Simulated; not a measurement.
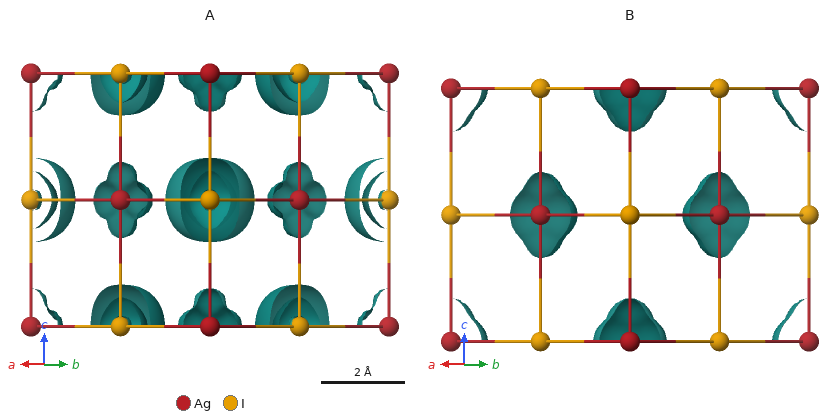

AgI: densities of the states in two energy windows, as isosurfaces (each at a level of its own) in the conventional cell.

Space group Fm-3m. Spin-orbit coupling, left out here, splits and shifts the levels of such heavy elements, by tenths of an eV up to several eV. The cell comes from a database of computed structures, not from a measurement.

Level of theory: DFT PBE, scalar-relativistic, plane waves, PAW.

The plotted fields are those of the smooth pseudo-waves, so they aren't physical inside the PAW spheres.

```xyz
8
Lattice="6.1690 0.0000 0.0000 0.0000 6.1690 0.0000 0.0000 0.0000 6.1690" Properties=species:S:1:pos:R:3 pbc="T T T"
Ag    0.0000    0.0000    0.0000
Ag    3.0845    3.0845    0.0000
Ag    3.0845    0.0000    3.0845
Ag    0.0000    3.0845    3.0845
I     3.0845    0.0000    0.0000
I     0.0000    3.0845    0.0000
I     0.0000    0.0000    3.0845
I     3.0845    3.0845    3.0845
```

> The windows, about the valence-band maximum, are −4.9 to −3.2 eV and −0.6 to 0.0 eV. Which panel shows which?

Panel A: −0.6 to 0.0 eV, the top of the valence band, mainly I 5p (70 %) and Ag 4d (30 %).
Panel B: −4.9 to −3.2 eV, the lower third of the upper valence band, mainly Ag 4d (55 %) and I 5p (40 %).
The characters are Löwdin shares on a minimal set of atomic orbitals.

Timing: of two timed runs behind this (inputs of 2 atoms), the shorter took 2.3 s of wall time and the longer 9.4 s, on one thread of Arm Neoverse V1. Launch command: `dft run input.yaml --threads 1 --pin off --max-ram 2560MiB --backend cpu --events-out ev --progress --plain --runs-dir out`. The hosts were shared with other jobs. The program was a development build.
